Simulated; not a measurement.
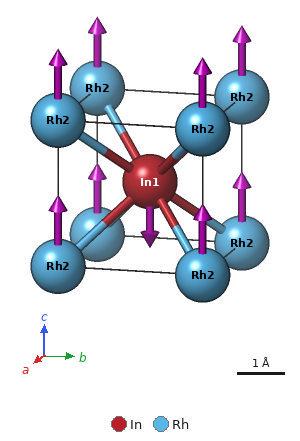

One vibrational mode of crystalline InRh at the zone centre. The purple arrows give the relative displacements of the atoms. Style: ball-and-stick. Shown: the cell of the calculation, slightly off an axis.

These are results of DFT PBEsol, scalar-relativistic, plane waves, PAW, not measurements.

The input:
```yaml
crystal:
  lattice:
    - [3.1902011062, 0.0, 0.0]
    - [0.0, 3.1902011062, 0.0]
    - [0.0, 0.0, 3.1902011062]
  atoms:
    - { symbol: In, position: [0.5, 0.5, 0.5] }
    - { symbol: Rh, position: [0.0, 0.0, 0.0] }
basis:
  ecutwfc: 420
kpoints:
  mp_grid: { grid: [14, 14, 14] }
hamiltonian:
  xc: pbesol
scf:
  occupations: { method: fermi_dirac, width: 0.15 }
output:
  eigenvalues: true
phonons:
  method: dfpt
  eigenvectors: true
```

Run as
```bash
dft run input.yaml --threads 1 --pin off --max-ram 3072MiB --backend cpu --events-out ev --progress --plain --runs-dir out
```

The frequencies depend somewhat on the k-mesh and the smearing.

Give the symmetry, activity and frequency of this mode.

Answer. This is the T₁u mode (triply degenerate; one member of the set is drawn) at 178 cm⁻¹, the only optical level, infrared-active by symmetry. The Rh sublattice moves against the In sublattice, along c; the kinetic energy is shared as Rh 53 %, In 47 %. In this calculation the crystal has no gap, so free carriers would screen its infrared response.

Timing: a run of the PBEsol phonon calculation behind this needed 85 s of wall time on one thread of Arm Neoverse N1, with a peak memory of 0.84 GiB. The host was shared with other jobs. The program was a development build.
